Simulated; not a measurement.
Single-point calculation of Ni₃Si

Ni₃Si (Cmmm, 4 atoms in the cell), computed with DFT PBE, scalar-relativistic, plane waves, PAW, no spin polarisation.

The structure derives from an entry of the Crystallography Open Database. It belongs to a series of runs on one base structure; here: strain +0.0375 x Voigt [0, 0, 0, 0, 1, 0], atoms carried along. Figures and captions count atoms from 1; the log counts them from 0 in places.

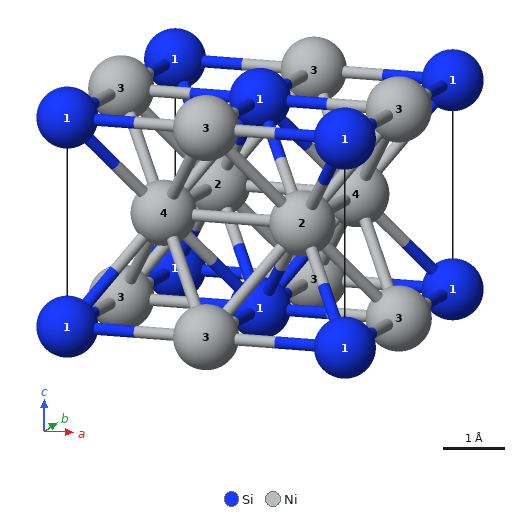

The input geometry (ball-and-stick view of the cell 2 times as large as that of the calculation, set on its symmetry axes, seen slightly off an axis; atoms are numbered from 1 in the order of the input). Near neighbours in the crystal (not all of them lie inside the picture): Si has 12 Ni at 2.43 to 2.53 Å; Ni has 8 Ni at 2.43 to 2.53 Å and 4 Si at 2.43 to 2.53 Å.

Key numbers

- outcome: converged
- space group (tolerance 0.01 Å): Cmmm (65)
- electrons treated: 58
- free energy: −18156.7873 eV
- Fermi energy: 17.534 eV
- gap on the k-point mesh: none (metallic)
- pressure: 0.38 GPa
- largest force (length of the vector): under 0.001 eV/Å
- hardware: 1 thread of Intel Xeon @ 2.50GHz (Skylake/Cascade Lake), 32 GiB of memory available, shared host
- wall time: 43 s
- peak memory: 0.76 GiB

Notes

The run has no spin polarisation, so a magnetic state may lie lower.

Input file
```yaml
crystal:
  lattice:
    - [3.5062596291, 0.0, 0.065742368]
    - [0.0, 3.5062596291, 0.0]
    - [0.065742368, 0.0, 3.5062596291]
  atoms:
    - { symbol: Si, position: [0.0, 0.0, 0.0] }
    - { symbol: Ni, position: [0.0, 0.5, 0.5] }
    - { symbol: Ni, position: [0.5, 0.0, 0.5] }
    - { symbol: Ni, position: [0.5, 0.5, 0.0] }
basis:
  ecutwfc: 420
kpoints:
  mp_grid: { grid: [14, 14, 14] }
hamiltonian:
  xc: pbe
scf:
  occupations: { method: gaussian, width: 0.15 }
output:
  forces: true
  stress: true
  eigenvalues: true
  write_density: true
  write_potential: true
  elf: true
  volumetric_format: npy
```

Command:
```bash
dft run input.yaml --threads 1 --pin off --max-ram 2560MiB --backend cpu --events-out ev --progress --plain --runs-dir out
```

Output
```
Engine: dft, x86_64-unknown-linux-gnu
Pseudopotentials: kind: paw
Pseudopotential: Si, paw, valence charge 4, recommended cutoff 420 eV (normal), Si.paw
Pseudopotential: Ni, paw, valence charge 18, recommended cutoff 420 eV (normal), Ni.paw
Functional definition: PBE
  parameter kappa = 0.804
  parameter beta = 0.06672455060314922
  exchange = pbe_x(kappa = kappa, mu = beta*pi^2/3)
  correlation = pbe_c(beta = beta)
Crystal: 4 atoms, lattice volume = 43.090 Å³
Basis set: ecut = 420 eV, 839 PW (Γ), exchange–correlation on 48×48×48 points (8 copies of the dense FFT grid, shifted against one another)
Bands: 35, of which v1, the nominal top of the filled ones, is band 29 counted from 1 (28 counted from 0)
Symmetry: 8 space group operations
Space group: Cmmm (ITA 65), of the structure as read, at distance tolerance 3.5e-5 Å
k-points: 456 of 2744
Non-local potential: Si, projectors of the file, l = 0: 2, l = 1: 2, l = 2: 2
Non-local potential: Ni, projectors of the file, l = 0: 3, l = 1: 2, l = 2: 3, l = 3: 1
PAW form: soft (Blöchl's): semilocal exchange-correlation on the pseudo side does not see the compensation charge
PAW one-centre angular grid: Si, 110 points (default); XC on 64 Gauss nodes
PAW one-centre angular grid: Ni, 590 points (default); XC on 64 Gauss nodes
Initial density: superposition of atomic densities (neutral atoms: chi_scale 0, normalization atom), corrected by the library's trained network
Initial wavefunctions: pseudopotential atomic-orbital guess
Functional: x = pbe(κ = 0.804, μ = 0.2195149727645171), c = pbe(β = 0.06672455060314922)
SCF iter   1: F=—  HF=-18156.787630 eV  |F-HF|=—  |Δ(HF+E_count)|=         —  Δρ=3.20e-3  dr2=4.11e-3  ethr=1.77e-3  ⟨swp⟩=5.1  Hψ=55797  notcnv=0
preconditioner: auto → Kerker (q_TF=auto, 2.867 Å⁻¹)  [metal: Δε(μ)=0.006 eV  Ē_g=7.359 eV  σ=0.150 eV  W_gap=0.02  n_scr=18 (ndim 8)  ℏωp=33.0 eV  f_vac=0.001  D(μ)=1.94/eV (n_scr^D=18)]
SCF iter   2: F=—  HF=-18156.787716 eV  |F-HF|=—  |Δ(HF+E_count)|=   8.62e-5  Δρ=1.85e-3  dr2=1.54e-3  ethr=7.08e-6  ⟨swp⟩=2.1  Hψ=31015  notcnv=0
SCF iter   3: F=—  HF=-18156.787439 eV  |F-HF|=—  |Δ(HF+E_count)|=   2.77e-4  Δρ=8.34e-4  dr2=2.96e-4  ethr=2.66e-6  ⟨swp⟩=2.2  Hψ=21133  notcnv=0
SCF iter   4: F=—  HF=-18156.787387 eV  |F-HF|=—  |Δ(HF+E_count)|=   5.16e-5  Δρ=3.23e-4  dr2=6.22e-5  ethr=5.11e-7  ⟨swp⟩=1.5  Hψ=18340  notcnv=0
SCF iter   5: F=—  HF=-18156.787310 eV  |F-HF|=—  |Δ(HF+E_count)|=   7.72e-5  Δρ=1.15e-4  dr2=4.87e-6  ethr=1.07e-7  ⟨swp⟩=2.0  Hψ=19497  notcnv=0
SCF iter   6: F=-18156.787310 eV  HF=-18156.787310 eV  |F-HF|=6.34e-8  |Δ(HF+E_count)|=   6.61e-7  Δρ=1.48e-5  dr2=9.21e-8  ethr=1.72e-10  ⟨swp⟩=10.0  Hψ=121687  notcnv=0
SCF 1 converged in 6 iterations: F = -18156.787310 eV  dr2 = 9.21e-8
  greatest PAW one-centre occupation: 1.001 electrons in one spin orbital (limit 2), on the Ni atom at site 2 (counted from 0), in its partial waves of l = 1
SCF converged after 6 iterations
Free energy (F): -18156.787310 eV
Harris-Foulkes:  -18156.787310 eV  (|F-HF|=6.34e-8)
Internal energy: -18156.765167 eV  (E = F + TS)
E sigma→0 (E₀):  -18156.776238 eV
Entropy (-TS):   -0.022143 eV (-5.536 meV/atom)
Fermi energy:    17.533969 eV
--- Per-component energies (eV) ---
  E_band       = -844.613785
  E_kinetic    = 895.943921
  E_local      = -11627.958688  (includes V_loc(G=0)·N_el)
  E_nonlocal   = 1931.861048
  E_hartree    = 4958.791929
  E_xc         = -313.207500
  E_vxc        = -379.793576  (∫ρ·V_xc dr)
  E_paw        = -5403.854565  (= ΣΔE_a)
  E_vpaw       = -1582.238660  (= ΣTr[D̂ρ^β])
  E_aug_tail   = 0.001469  (compensation charges beyond the density's cutoff)
  E_ewald      = -8598.342780
  E_smearing   = -0.022143  (= −TS)
  E_closure    = -0.000000  (closes the sum)
  Σ components = -18156.787310   (vs F -18156.787310, Δ=0.00e0)
--- Forces (eV/Å), atoms counted from 1 ---
  atom   1  Si     0.00000000     0.00000000    -0.00000000
  atom   2  Ni    -0.00000000     0.00000000     0.00000000
  atom   3  Ni    -0.00000000     0.00000000     0.00000000
  atom   4  Ni     0.00000000     0.00000000     0.00000000
  max |Σ_I F_I| component: 5.17e-29 eV/Å
--- Stress (GPa, compression-positive) ---
        0.586850       0.000000      -4.915931
        0.000000      -0.025279       0.000000
       -4.915931       0.000000       0.586850
  P = ⅓ Tr σ = 0.3828 GPa (3.828 kbar)
--- Band table (eV; the first three rows and the last of 456) ---
  k-point 0: bands = ["-85.6750", "-85.6404", "-85.6371", "-46.1667", "-46.1499", "-46.1447", "-46.0908", "-46.0871", "-46.0731", "-45.9334", "-45.9296", "-45.9210", "5.5242", "12.5807", "13.4238", "13.4271", "13.9258", "13.9420", "13.9712", "15.8501", "15.9452", "16.0734", "16.4989", "16.5727", "16.6634", "16.8910", "16.8938", "17.2143", "17.5349", "17.5602", "17.5609", "22.3172", "23.8096", "23.8241", "27.5433"]
  k-point 1: bands = ["-85.6746", "-85.6404", "-85.6374", "-46.1661", "-46.1484", "-46.1437", "-46.0910", "-46.0874", "-46.0732", "-45.9343", "-45.9303", "-45.9223", "5.5842", "12.5948", "13.3382", "13.4674", "13.9311", "13.9370", "13.9781", "15.7642", "15.8033", "15.9948", "16.3698", "16.6640", "16.6743", "16.8928", "16.9125", "17.1920", "17.5467", "17.6563", "17.6653", "22.4698", "23.8004", "24.0039", "27.3602"]
  k-point 2: bands = ["-85.6734", "-85.6409", "-85.6381", "-46.1643", "-46.1440", "-46.1410", "-46.0913", "-46.0883", "-46.0735", "-45.9370", "-45.9322", "-45.9259", "5.7626", "12.5642", "13.1224", "13.5923", "13.9197", "13.9229", "14.0188", "15.5672", "15.5697", "15.9036", "16.0246", "16.7064", "16.7133", "16.8686", "16.8941", "17.1220", "17.5480", "18.0064", "18.0110", "22.6902", "23.7628", "24.6140", "26.8625"]
  k-point 455: bands = ["-85.6535", "-85.6523", "-85.6462", "-46.1915", "-46.1729", "-46.1564", "-46.0949", "-46.0516", "-46.0337", "-46.0154", "-45.8978", "-45.8950", "9.3254", "13.1441", "13.2022", "13.2573", "13.6159", "13.7285", "13.8651", "15.1920", "15.2860", "15.3979", "15.9432", "16.0369", "16.1745", "16.2827", "16.2862", "17.0410", "17.2490", "17.3107", "17.3696", "18.7314", "21.2504", "21.5101", "21.7632"]
```

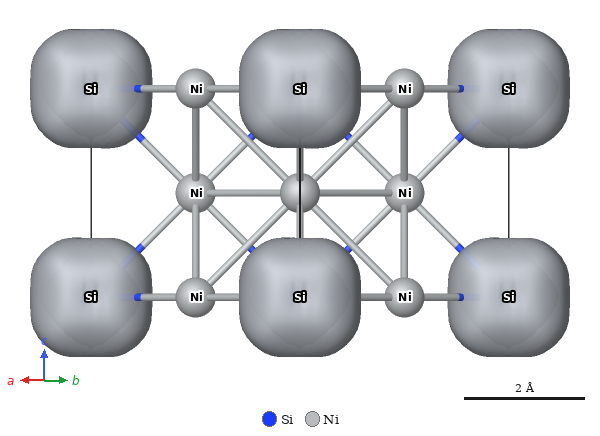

Isosurface of the ELF at 0.55 (grey), seen along [110]. Only the valence region is drawn (cores and ρ < 0.01 e/Å³ removed). Sticks mark near contacts. The outline is the cell set on symmetry axes. Profiles from the grid: Si–Ni (2.43 Å): the ELF is about 0.40 at the midpoint. Ni–Ni (2.43 Å): the ELF is about 0.25 at the midpoint (no shared electron pair). The plotted fields are those of the smooth pseudo-waves, so they aren't physical inside the PAW spheres.

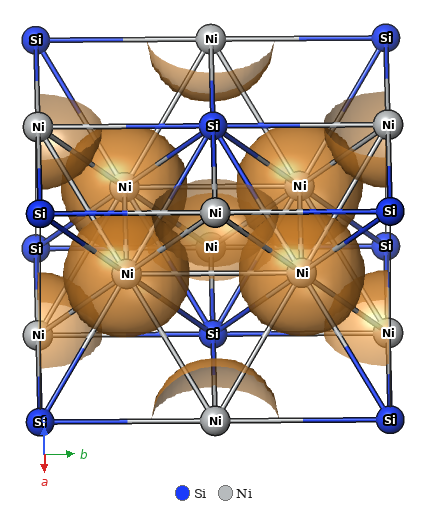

Isosurface of the valence pseudo-density at 0.6 e/Å³ (orange), seen at an oblique angle. Sticks mark near contacts. The outline is the cell set on symmetry axes. At this value the density breaks into separate islands; it holds about 80 % of the electrons treated as valence (semicore included). It is pinched off along the Si–Ni (2.43 Å), Ni–Ni (2.43 Å), Ni–Ni (2.48 Å) and Si–Ni (2.48 Å) contacts. On the grid the lowest density along these lines, outside the cores, is 0.38 e/Å³ (Si–Ni, 2.43 Å), 0.36 e/Å³ (Ni–Ni, 2.43 Å), 0.34 e/Å³ (Ni–Ni, 2.48 Å) and 0.36 e/Å³ (Si–Ni, 2.48 Å).

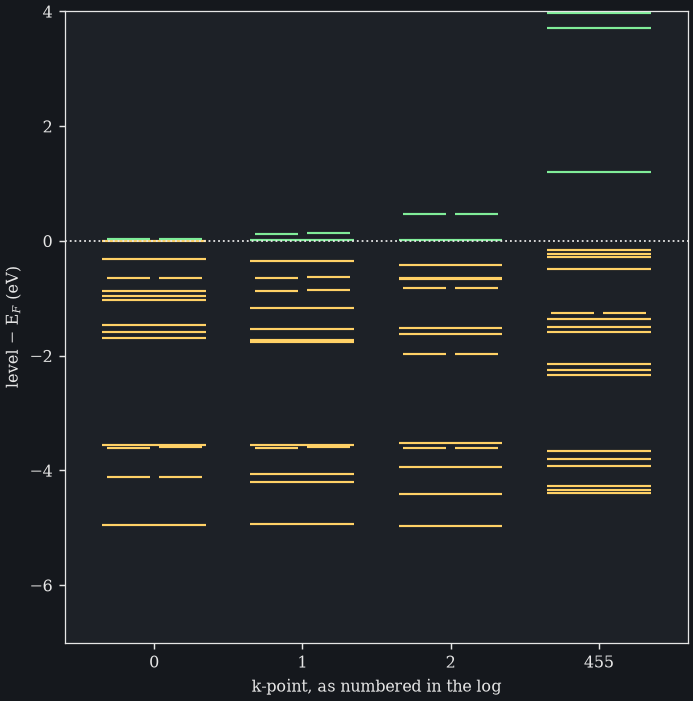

Kohn–Sham levels near the Fermi level (dotted) at the few k-points that the log prints; levels within 0.02 eV of each other stand side by side. The system is metallic on the full mesh.
